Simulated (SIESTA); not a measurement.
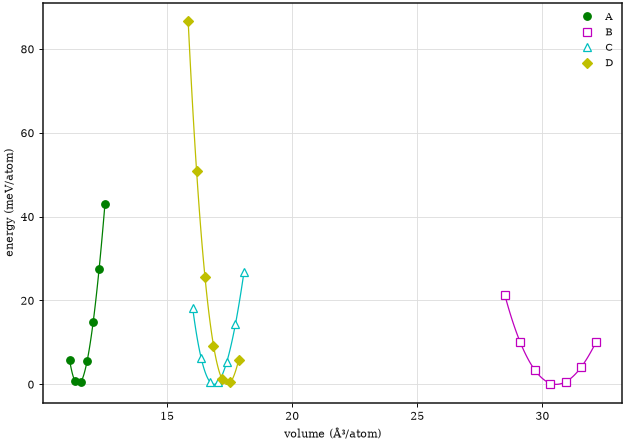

The figure shows the energy against volume, with one curve for each element, for Ag, Au, Cu and Pb (all in space group Fm-3m (No. 225)). The labels are replaced by letters.

Method: DFT in numerical atomic orbitals with pseudopotentials, no spin polarisation; energies at scaled volumes of the given cell, shape and fractions fixed, counted from the fit's minimum, third-order Birch-Murnaghan fit (SIESTA 5.4.2). Level: vdW-DF-cx.

occupations Fermi–Dirac; smearing width 0.05 eV; potentials PseudoDojo 0.4 standard, converted to PSML, two zetas on semicore shells.

Which letter stands for which compound?

A: Cu; B: Pb; C: Ag; D: Au.

Note: mulliken charges of long orbitals (Pb); short basis over semicore shells (Cu, Ag, Au); spin-orbit coupling left out, heavy elements (Pb, Au).

Timing: 4 timed runs behind this (vdW-DF-cx equation of state) needed 2.3 to 4.7 min of wall time each, on one thread of various Arm Neoverse and Intel Xeon processors. The hosts were shared, so the times are rough.
